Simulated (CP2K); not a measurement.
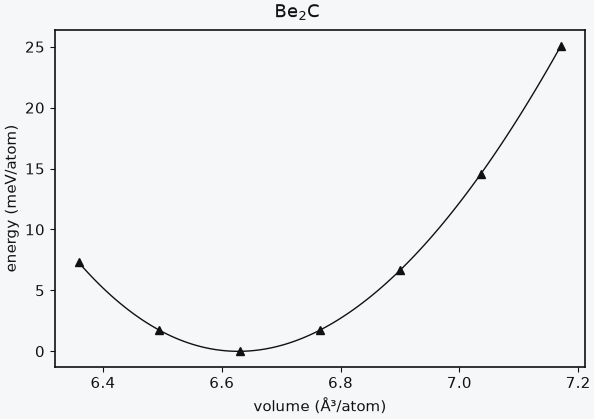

The plot gives the computed energy against volume for Be₂C, space group Fm-3m (No. 225).

Structure:
```
CELL_PARAMETERS angstrom
3.06177 0.00000 0.00000
1.53089 2.65157 0.00000
1.53089 0.88386 2.49993
ATOMIC_POSITIONS crystal
C 0.00000 0.00000 0.00000
Be 0.75000 0.75000 0.75000
Be 0.25000 0.25000 0.25000
```

How it was computed, with CP2K 2026.2: DFT in Gaussian orbitals with a plane-wave density, no spin polarisation; energies at scaled volumes of the given cell, shape and fractions fixed, counted from the fit's minimum, third-order Birch-Murnaghan fit. Level: LDA.

k mesh 11×11×11; occupations Fermi–Dirac; smearing width 0.1 eV; potentials GTH PADE with UZH TZVP basis; density cutoff 11560 eV; program settings ngrids 5, basis sets C TZVP-MOLOPT-PBE-GTH-q4, basis sets Be TZVP-MOLOPT-PBE-GTH-q4, cutoff ry 850 Ry, rel cutoff ry 60 Ry.

Q: How stiff is the solid, and where is its volume at rest?

A: A third-order Birch–Murnaghan fit gives V0 = 6.63 Å³/atom, B0 = 202 GPa and B′ = 3.2.

Cost: the LDA equation of state behind this (3 atoms in its input) took 4.7 min (wall time) on one thread of Arm Neoverse V1. The host was shared, so the time is rough.
